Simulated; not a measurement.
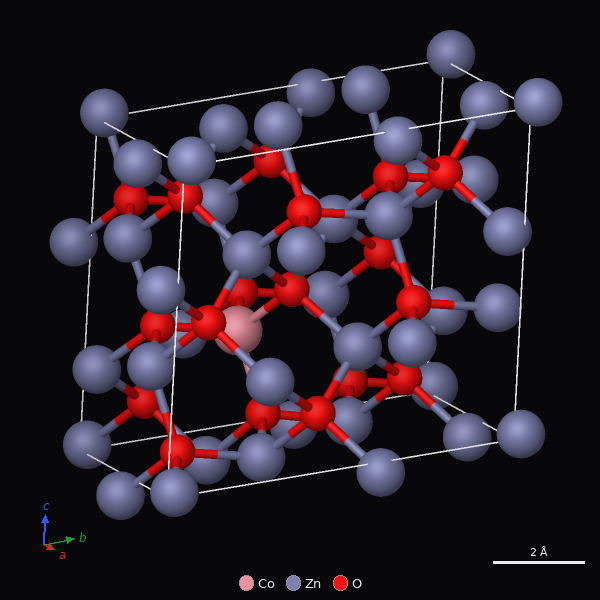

Drawn in the ball-and-stick manner and seen slightly off an axis. The edges of the supercell are marked. The host is ZnO, in a cell of 36 sites, and the cell carries a charge of +1.

> How does this supercell depart from the perfect host?

Cobalt on a zinc site (a substitutional impurity). It is bonded to four O in a tetrahedral arrangement at about 1.9 Å.

Results below were computed with DFT PBE, scalar-relativistic, plane waves, PAW; the settings were wavefunction cutoff 420 eV, a 2×2×2 grid in reciprocal space, Gaussian smearing of 0.01 eV, collinear spins.

> Is a magnetic moment found?

Yes, a net moment of 4.0 μB per cell in this solution.

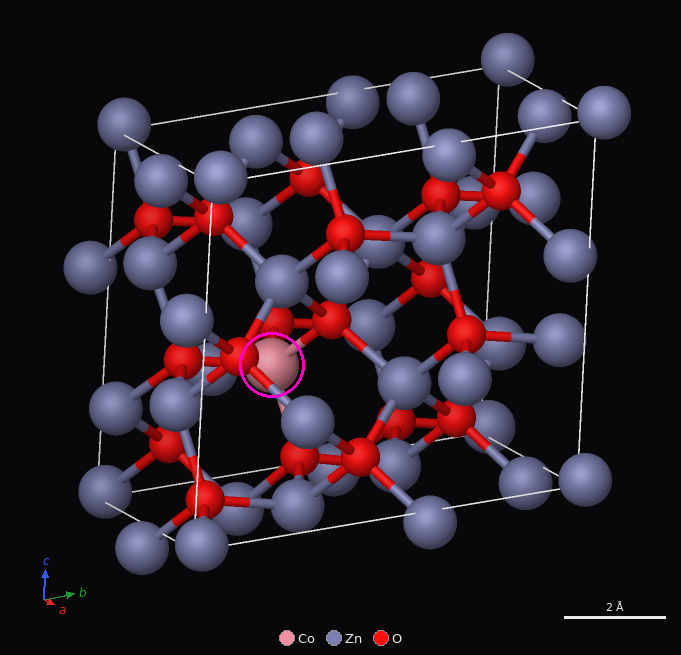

The same cell with a ring at the defect's site.

The atoms were relaxed in the host's cell with DFT PBE, scalar-relativistic, plane waves, PAW.

The PBE relaxation behind this (36 atoms in its input) needed 69 s of wall time on 4 threads of Intel Xeon 6975P-C (Granite Rapids), with a peak memory of 2.2 GiB. The machine was shared, so the time is rough. The program was a development build.
